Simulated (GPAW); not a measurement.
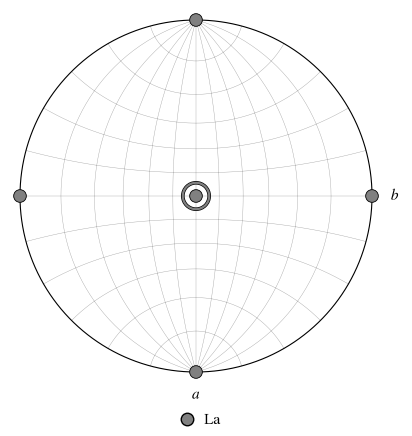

For La₃InN, an entry of the Crystallography Open Database, as set up for an electronic-structure calculation: directions from one nitrogen atom at (1/2, 1/2, 1/2) to its bonded neighbours, in stereographic projection down c (filled: above the plane of the page or in it, open: below). All values are computed from the atomic coordinates in the standard setting (tolerance 0.002 Å).

Neighbours are counted up to 3.28 Å for La; other elements are left out.

```yaml
crystal:
  lattice:
    - [5.12750, 0.00000, 0.00000]
    - [0.00000, 5.12750, 0.00000]
    - [0.00000, 0.00000, 5.12750]
  atoms:
    - { symbol: La, position: [0.50000, 0.00000, 0.50000] }
    - { symbol: La, position: [0.00000, 0.50000, 0.50000] }
    - { symbol: La, position: [0.50000, 0.50000, 0.00000] }
    - { symbol: In, position: [0.00000, 0.00000, 0.00000] }
    - { symbol: N, position: [0.50000, 0.50000, 0.50000] }
```

Q: How many neighbours are there, and at what angles?

A: 6: 6 La at 2.56 Å. Angles between bonds: 90° (12×), 180° (3×).

Q: What is the site's symmetry in the crystal?

A: Point group m-3m (Oh), order 48: three fourfold axes, four threefold axes, six twofold axes, nine mirror planes, an inversion centre. In Pm-3m, No. 221 this is Wyckoff position 1b.

The PBE single point behind this (5 atoms in its input) took 1.9 min of wall time on one thread of Arm Neoverse V1. The host was shared, so the time is rough.
